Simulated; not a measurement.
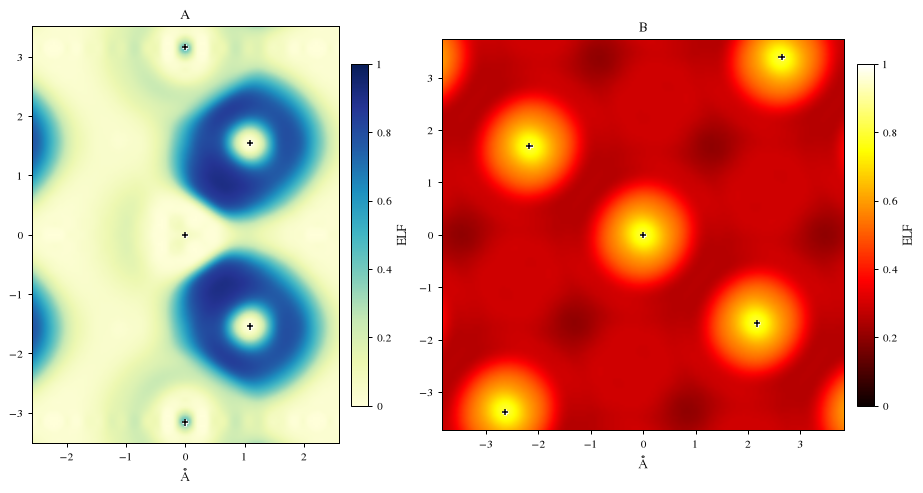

The ELF of 2 systems, each on a plane through atoms (crosses mark nuclei in the plane).

The calculation used DFT LDA, scalar-relativistic, plane waves, PAW.

System 1: AlGa3N4, the (101̄) plane of the conventional cell. Space group P-43m; a structure from a database of computed crystals, not necessarily the ambient phase; computed pressure about −6 GPa in this cell.

System 2: SnAu, the (110) plane of the calculation cell. Space group P6₃/mmc.

```xyz
8
Lattice="4.2941 0.0000 0.0000 2.1471 -3.7188 -5.5060 2.1471 3.7188 -5.5060" Properties=species:S:1:pos:R:3 pbc="T T T"
Sn    2.1471   -1.2396   -4.1295
Sn    4.2941    2.4792   -4.1295
Sn    6.4412    1.2396   -6.8825
Sn    4.2941   -2.4792   -6.8825
Au    0.0000    0.0000    0.0000
Au    4.2941    0.0000   -5.5060
Au    4.2941    0.0000   -8.2591
Au    4.2941    0.0000   -2.7530
```

**Match each panel to its system.**

Panel A is system 1, AlGa3N4: the plane holds Al, Ga and N. Al–N (1.89 Å): the ELF peaks at about 0.90 between the atoms: a shared but strongly polarised pair. Panel B is system 2, SnAu: the plane holds Au. Au–Au (2.75 Å): the ELF is about 0.25 at the midpoint; no localised pair shows between them.

Of two timed runs behind this (LDA single point; inputs of 8 atoms), the shorter took 6.9 s of wall time and the longer 13 s, on 2 threads of AMD EPYC 7R43 (Zen 3) or AMD EPYC 9R45 (Zen 5). Launch command: `dft run input.yaml --threads 2 --pin off --max-ram 5120MiB --backend cpu --events-out ev --progress --plain --runs-dir out`. The hosts were shared, and the program was a development build.
